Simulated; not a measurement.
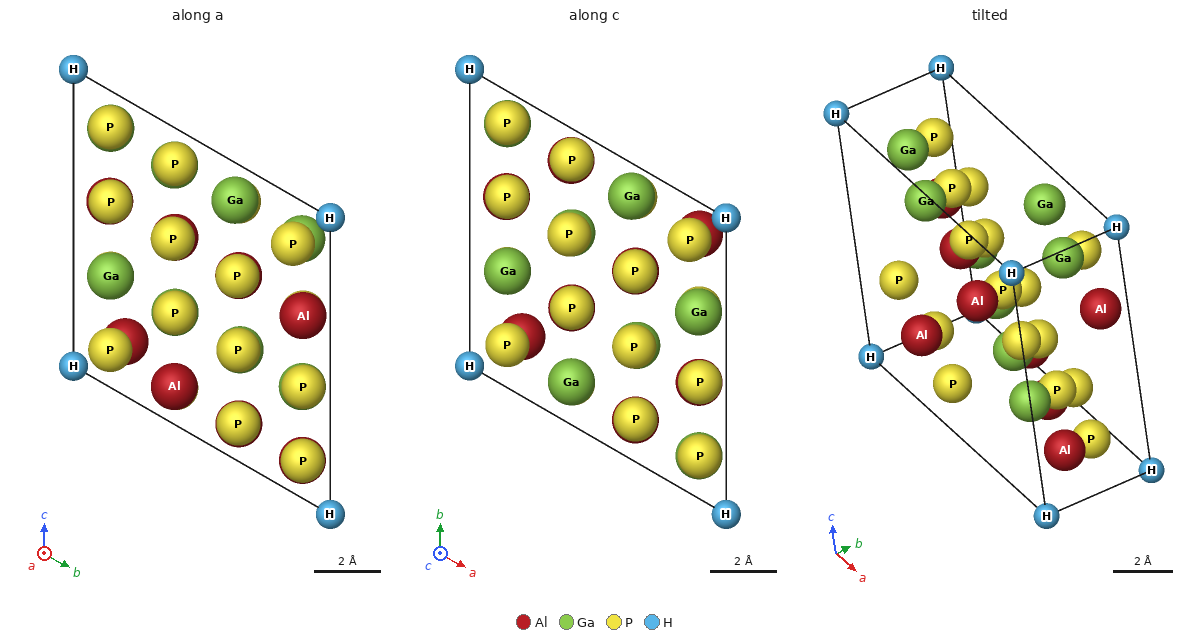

We look at a spheres-only model of the crystal along the a axis, along the c axis and slightly off an axis. The simulation cell is drawn as a box. Cell: a = 9.539 Å, b = 9.539 Å, c = 9.539 Å, α = 109.43°, β = 109.43°, γ = 109.55°.

Summary of the structure:

- Chemical formula Al8Ga8P16H.
- All rotations and mirrors are lost; the group is P1.
- Cell content 8 Al, 8 Ga, 16 P, 1 H; Z = 1.
- About every Ga there are four P in a distorted tetrahedral arrangement at about 2.4 Å. Each H has one Al and one P (about 1.9 Å to Al, 1.4 Å to P).

The model was built from a structure listed in the Materials Project, repeated into a supercell with a point defect put in. The atoms were relaxed in a fixed cell with DFT PBE, scalar-relativistic, plane waves, PAW.

Cost: the PBE relaxation behind this (33 atoms in its input) needed 4.9 min on 4 threads of Arm Neoverse V2, with a peak memory of 1.9 GiB. The host was shared, and the program was a development build.
